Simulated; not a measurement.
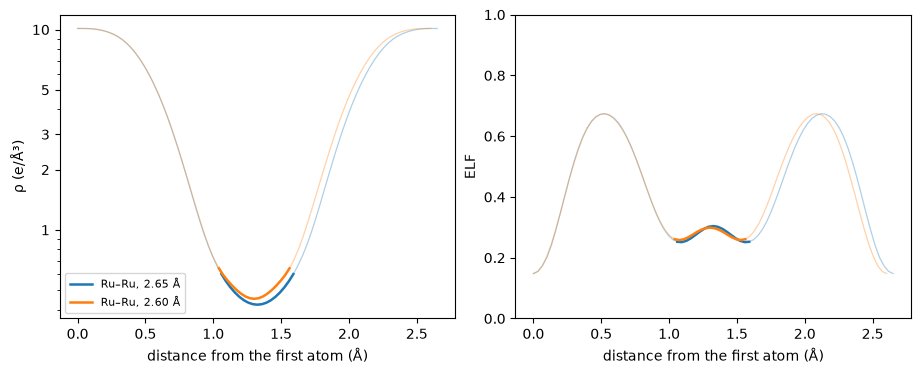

The picture shows: Ru. Valence electron density and electron localisation function along straight lines between neighbouring atoms. Thin, pale parts lie inside the atomic spheres.

Space group R-3m; changed on purpose from its base cell (equal engineering shear yz, xz and xy -0.0175, equal normal strain along x, y and z -0.0250); computed pressure about 29 GPa in this cell; computed without spin polarisation.

Computed with DFT PBE, scalar-relativistic, plane waves, PAW.

The density is the valence pseudo-density of a PAW calculation; it isn't the true density close to the nuclei.

Q: What can be read from the curves?

A: Ru–Ru (2.65 Å): ρ is about 0.42 e/Å³ halfway; the ELF is about 0.30 at the midpoint.
Ru–Ru (2.60 Å): ρ at the midpoint is about 0.45 e/Å³; the ELF is about 0.30 at the midpoint; no shared electron pair shows on this line.

The PBE single point behind this took 4.8 s of wall time on one thread of Intel Xeon 6975P-C (Granite Rapids). Launch command: `dft run input.yaml --threads 1 --pin off --max-ram 2048MiB --backend cpu --events-out ev --progress --plain --runs-dir out`. The host was shared, and the program was a development build.
